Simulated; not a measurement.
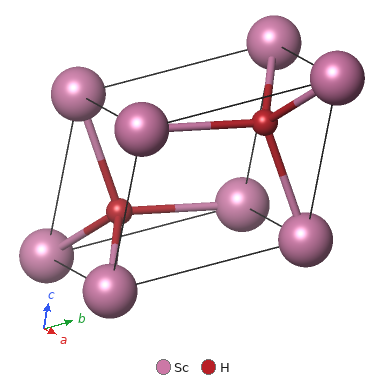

System: ScH₂, space group Fm-3m (No. 225). The picture shows the cell.

Structure:
```
CELL_PARAMETERS angstrom
0.00000 2.34274 2.34274
2.34274 0.00000 2.34274
2.34274 2.34274 0.00000
ATOMIC_POSITIONS crystal
Sc 0.00000 0.00000 0.00000
H 0.25000 0.25000 0.25000
H 0.75000 0.75000 0.75000
```

One of the inputs:
```
crystal:
  lattice:
    - [0.0, 2.3427419678, 2.3427419678]
    - [2.3427419678, 0.0, 2.3427419678]
    - [2.3427419678, 2.3427419678, 0.0]
  atoms:
    - { symbol: Sc, position: [0.0, 0.0, 0.0] }
    - { symbol: H, position: [0.25, 0.25, 0.25] }
    - { symbol: H, position: [0.75, 0.75, 0.75] }
basis:
  ecutwfc: 420
kpoints:
  mp_grid: { grid: [16, 16, 16] }
hamiltonian:
  xc: lda
scf:
  occupations: { method: fermi_dirac, width: 0.15 }
output:
  eigenvalues: true
phonons:
  method: dfpt
  eigenvectors: true
```

How it was computed, with an electronic-structure code: mode Grüneisen parameters, minus d ln(frequency) over d ln(volume), from cells at 0.98 and 1.02 times the rest volume with shape and atoms relaxed, modes matched by rank; plane waves with PAW datasets, Γ-centred k mesh. Level: LDA, no spin polarisation.

- wave cutoff: 420 eV
- k mesh: 16×16×16
- occupations: Fermi–Dirac
- smearing width: 0.15 eV
- phonon method: linear response
- q mesh: 1×1×1

Predict the mode Grüneisen parameters against frequency.

They run from 0.98 to 1.33; none is negative, so every mode shown stiffens under compression.

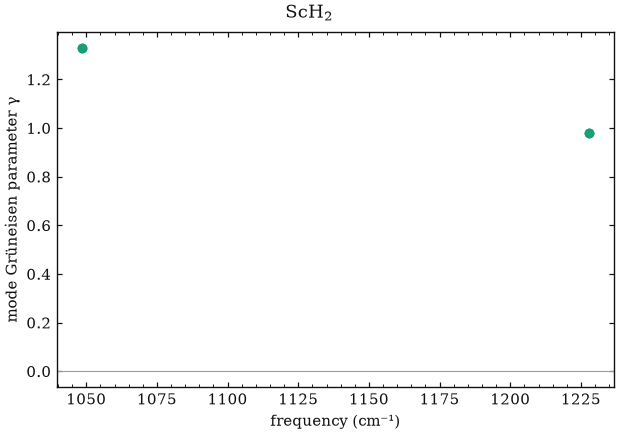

Limits of the calculation: metal sensitive to the k mesh.

Wall times: LDA single point (2 runs, 3 atoms), 2.5 s each; LDA cell relaxation (3 atoms), 11 s; LDA phonon run (3 runs), 26 to 27 s each. They ran on one thread (processor not recorded). This isn't a like-for-like benchmark. The program was a development build.
